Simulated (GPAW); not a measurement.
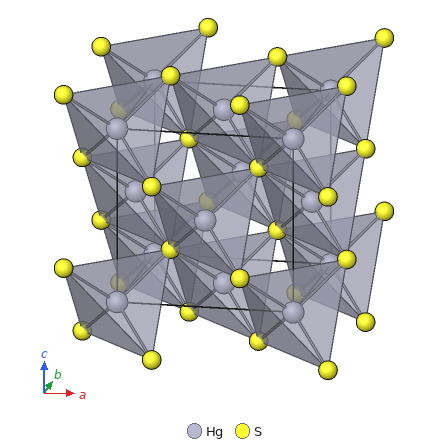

System: HgS, space group F-43m (No. 216). The picture shows the conventional cell.

Input file:
```
from ase.calculators.mixing import SumCalculator
from ase.eos import EquationOfState
from ase.io import Trajectory, read
from ase.units import GPa
from dftd3.ase import DFTD3
from gpaw import GPAW, PW, setup_paths

setup_paths.insert(0, '.')

atoms = read('HgS.cif')

traj = Trajectory('eos.traj', 'w')
volumes, energies = [], []
for x in [0.94, 0.96, 0.98, 1.0, 1.02, 1.04, 1.06]:
    a = atoms.copy()
    a.set_cell(atoms.cell * x**(1 / 3), scale_atoms=True)
    calc = GPAW(mode=PW(600),
                xc='GGA_X_PW91+GGA_C_PW91',
                kpts={'size': (6, 6, 6), 'gamma': True},
                occupations={'name': 'fermi-dirac', 'width': 0.05},
                nbands=18,
                convergence={'density': 1e-05, 'energy': 1e-05},
                maxiter=150,
                txt=f'eos-{x:.2f}.txt')
    a.calc = SumCalculator([calc, DFTD3(method='pw91', damping='d3bj')])
    energies.append(a.get_potential_energy())
    volumes.append(a.get_volume())
    p = -a.get_stress()[:3].mean() / GPa
    calc.write(f'eos-{x:.2f}.gpw')
    traj.write(a)
    print(f'{x:.2f} {volumes[-1]:10.4f} A^3 {energies[-1]:14.6f} eV {p:9.3f} GPa', flush=True)

v0, e0, B = EquationOfState(volumes, energies, eos='birchmurnaghan').fit()
print(f'V0 = {v0:.4f} A^3, E0 = {e0:.6f} eV, B0 = {B / GPa:.2f} GPa')
```

Launched with:
```bash
gpaw-setup -f GGA_X_PW91+GGA_C_PW91 Hg S
OMP_NUM_THREADS=1 python run.py
```

How it was computed, with GPAW 26.7.0: PAW DFT in plane waves, on a grid or in atomic orbitals, no spin polarisation; energies at scaled volumes of the given cell, shape and fractions fixed, counted from the fit's minimum, third-order Birch-Murnaghan fit. Level: PW91 with D3(BJ).

- k mesh: 6×6×6
- occupations: Fermi–Dirac
- smearing width: 0.05 eV
- potentials: PAW data sets made by gpaw setup for the functional
- wave cutoff: 600 eV
- program settings: basis pw

Predict the energy and pressure against volume. The volume takes the values 23.54, 24.05, 24.55, 25.05, 25.55, 26.05, 26.55 Å³/atom.

A third-order Birch–Murnaghan fit gives V0 = 26.40 Å³/atom, B0 = 54.5 GPa and B′ = 4.9. The energy falls from 65.80 meV/atom at volume 23.54 Å³/atom to 0.14 meV/atom at 26.55 Å³/atom. The pressure falls from 8.20 GPa at volume 23.54 Å³/atom to −0.37 GPa at 26.55 Å³/atom, and changes sign near 26.37 Å³/atom.

| volume (Å³/atom) | energy (meV/atom) | pressure (GPa) |
| --- | --- | --- |
| 23.54 | 65.80 | 8.20 |
| 24.05 | 42.93 | 6.34 |
| 24.55 | 25.54 | 4.68 |
| 25.05 | 13.07 | 3.20 |
| 25.55 | 4.98 | 1.87 |
| 26.05 | 0.83 | 0.69 |
| 26.55 | 0.14 | −0.37 |

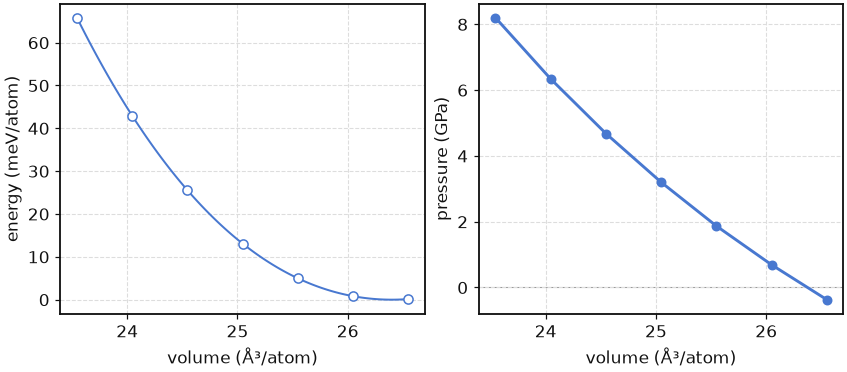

Limits of the calculation: spin-orbit coupling left out, heavy elements.

The PW91+D3(BJ) equation of state behind this (2 atoms in its input) took 55 s of wall time on one thread of AMD EPYC 7R13 (Zen 3). The host was shared with other jobs.
